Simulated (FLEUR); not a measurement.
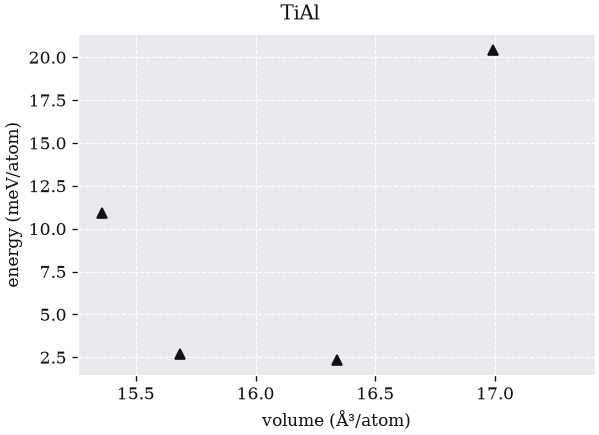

Plotted: energy against volume for TiAl, space group P4/mmm (No. 123).

Cell as given: a = 2.837 Å, b = 2.837 Å, c = 4.059 Å, α = 90.00°, β = 90.00°, γ = 90.00°; 2 atoms.

Computed with FLEUR MaX-R8.1 (later development tree): all-electron LAPW DFT, no spin polarisation; energies at scaled volumes of the given cell, shape and fractions fixed, counted from the fit's minimum, third-order Birch-Murnaghan fit. Level: SCAN.

k mesh 9×9×7; occupations Fermi–Dirac; smearing width 0.05 eV; potentials all electron; program settings basis FLAPW, kmax 4.1 1/bohr.

The point at volume 17.32 Å³/atom is left out of the plot. What does the calculation give there?

```tsv
volume (Å³/atom)	energy (meV/atom)
17.32	35.25
```

Keep in mind: the atomic fractions, and in a volume scan the shape, are frozen while scaling, which makes layered, chain and framework solids too stiff.
